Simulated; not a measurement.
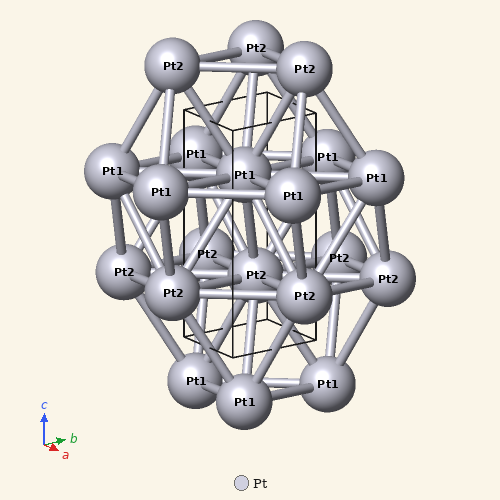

The system is Pt (P6_3/mmc, No. 194; 2 atoms in the cell); the picture shows the reference structure. The energy is mapped over volume and a fixed ferromagnetic moment. First axis: volume per atom. Second axis: total spin moment of the cell, held fixed. Nothing is relaxed (shape and fractional coordinates fixed). The grid has 9 × 11 points. Points are written as (first, second). All energies are given in meV/atom relative to the lowest grid point. The moment is held fixed and parallel; antiferromagnetic orders weren't tried. Level of theory: DFT LDA, scalar-relativistic, plane waves, PAW. Settings: cutoff 420 eV, k-mesh 21×21×10 in the order of the run's cell vectors, gaussian smearing 0.15 eV.

Its coordinates:

```xyz
2
Lattice="2.7083 0.0000 0.0000 -1.3541 2.3455 0.0000 0.0000 0.0000 4.6765" Properties=species:S:1:pos:R:3 pbc="T T T"
Pt    1.3541    0.7818    3.5074
Pt    0.0000    1.5636    1.1691
```

Range: volume per atom from 12.18 to 17.53 Å³; total spin moment of the cell, held fixed from 0.0 to 1.0 μB.

Predict the map.

The lowest grid point is at (14.85 Å³, 0.0 μB). It lies on the edge of the map, which is a mirror line here (the non-magnetic state). The highest grid point, (12.18 Å³, 1.0 μB), lies 752 meV/atom above the lowest.

```csv
"second ↓, first →",12.18,12.85,13.52,14.19,14.85,15.52,16.19,16.86,17.53
1.0,752,401,186,71,34,54,118,214,335
0.9,739,390,176,63,27,48,113,210,331
0.8,728,381,168,56,21,43,108,206,327
0.7,718,373,161,50,15,38,105,203,325
0.6,710,366,155,45,11,35,101,200,323
0.5,704,360,150,41,8,32,99,198,321
0.4,698,355,146,37,5,29,97,196,319
0.3,694,352,143,35,3,28,95,195,318
0.2,691,349,141,33,1,26,94,194,318
0.1,690,348,140,32,0,26,94,194,317
0.0,689,348,140,32,0,25,94,194,317
```

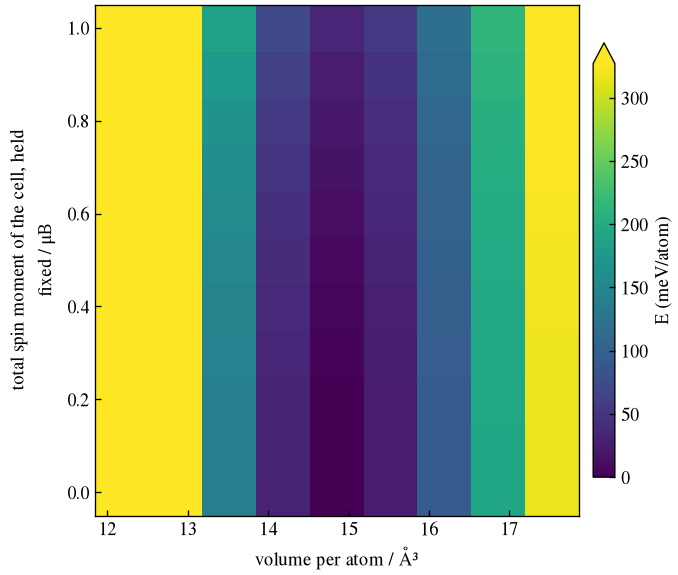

The picture shows one coloured cell a grid point, one colour for all values above the top of the scale.

Time for the 99 points that were run: 8.7 min on 2 threads of Intel(R) Xeon(R) 6975P-C (Granite Rapids), on a shared host.

PAW datasets: the set soft_1.
